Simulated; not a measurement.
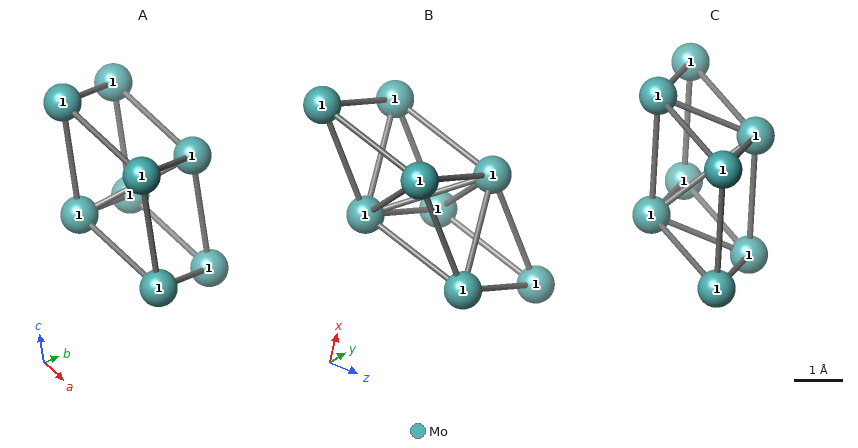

A scan of a crystal of Mo (Im-3m): the ratio of the cell's length along z to its lengths across, counted as 1 for the reference, is changed at fixed volume (a tetragonal or Bain path), with the atoms kept at their fractional coordinates. x, y and z are the Cartesian axes of the input. Style: ball-and-stick. Shown: the cell of the calculation, slightly off an axis.

These are results of DFT PBE, scalar-relativistic, plane waves, PAW, not measurements. (plane-wave cutoff 420 eV; k-point mesh 24 × 24 × 24; occupations gaussian; smearing width 0.15 eV; no spin polarisation). Energies (free energies at the smearing named) are counted from the cell as listed in its source, which wasn't relaxed.

> Order these geometries by energy, lowest first.

Lowest first: A (the relative ratio 1.00, 0 meV/atom), B (the relative ratio 1.50, 411 meV/atom), C (the relative ratio 0.65, 910 meV/atom). Over the whole scan: of the computed points the lowest is at the relative ratio 1.00, 0 meV/atom. A local maximum lies at 1.414 (430 meV/atom). At the ends of the scan the energy is 910 meV/atom (0.65) and 411 meV/atom (1.50). The unrelaxed reference is under a pressure of 4.8 GPa. The distortion takes the space group from Im-3m to I4/mmm, except for Fm-3m at 1.414. At the relative ratio 1.50 the cell of the drawing goes a 2.721 → 2.829 Å, b 2.721 → 2.829 Å, c 2.721 → 2.829 Å, α 109.5° → 122.0°, β 109.5° → 122.0°, γ 109.5° → 86.6°.

Run times: 13 of the runs behind this (PBE single point) took 2.1 to 5.5 s of wall time each (median 3.7 s), on one thread of AMD EPYC 9R45 (Zen 5). Launch command: `dft run input.yaml --threads 1 --pin off --max-ram 2560MiB --backend cpu --events-out ev --progress --plain --runs-dir out`. The hosts were shared, and the program was a development build.
